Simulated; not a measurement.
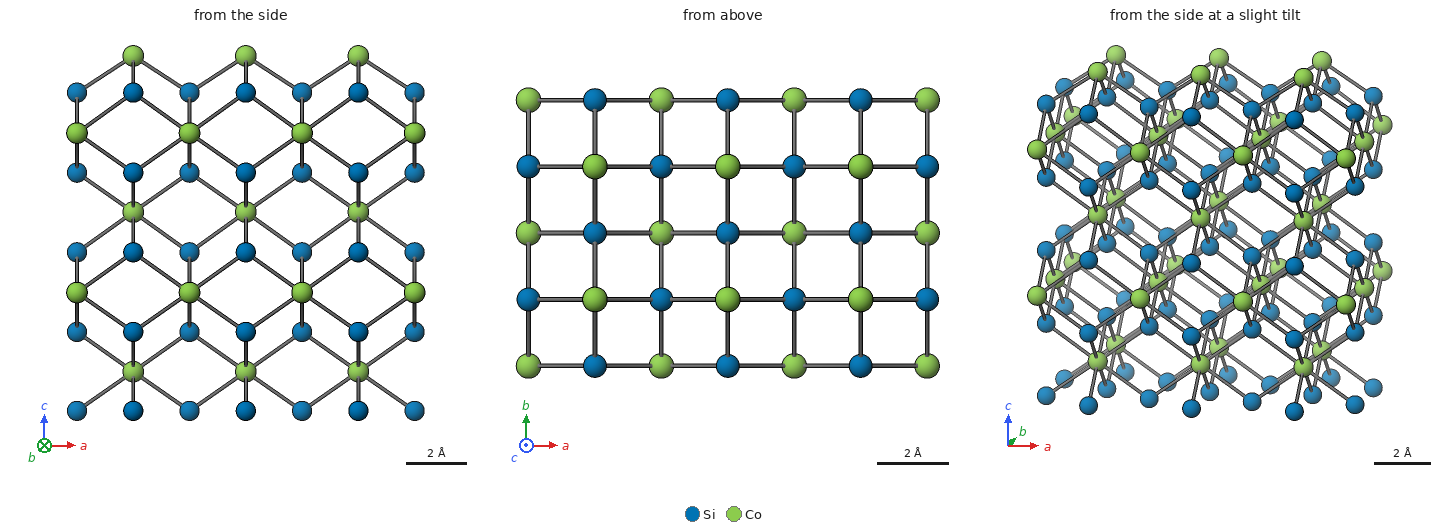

A ball-and-stick picture of a periodic slab, seen from the side, from above and from the side at a slight tilt. The surface normal points up in side views; the vacuum is left out. 3×2 cells are drawn in the plane, with atoms at the edges repeated.

The cell holds 5 Co, 10 Si. The slab was cut from bulk CoSi2 (Fm-3m).

What do the upper and lower surfaces expose?

The top face ends in Co, the bottom face in Si. The faces differ, so the slab can carry a dipole.

What is the slab's thickness, atom centre to atom centre?

About 12 Å from the lowest to the highest atom.

Count the planes and say what each contains, starting at the top.

Ten planes: Co / Si / Co / Si / Co / Si / Co / Si / Co / Si.

Which lattice plane is parallel to the surface?

(1 0 0).

Theory: DFT PBEsol, scalar-relativistic, plane waves, PAW. Numerical settings: wavefunction cutoff 420 eV, a 9×9×1 sampling of the Brillouin zone, Gaussian smearing of 0.1 eV, no spin polarisation (a spin-restricted run, not always the ground state).

How large is the work function at the top and at the bottom?

4.00 eV at the top and 4.81 eV at the bottom.

Its origin is a structure based on an entry of the Crystallography Open Database, from which, or from its relaxed cell, a slab was cut. The atoms were relaxed in a fixed cell with the program, DFT PBEsol, scalar-relativistic, plane waves, PAW.

The PBEsol relaxation behind this (15 atoms in its input) needed 2.2 min on 2 threads of Arm Neoverse V2, with a peak memory of 0.88 GiB. The command was `dft run input.yaml --threads 2 --pin off --max-ram 5120MiB --backend cpu --events-out ev --progress --plain --runs-dir out`. The host was shared with other jobs. The program was a development build.
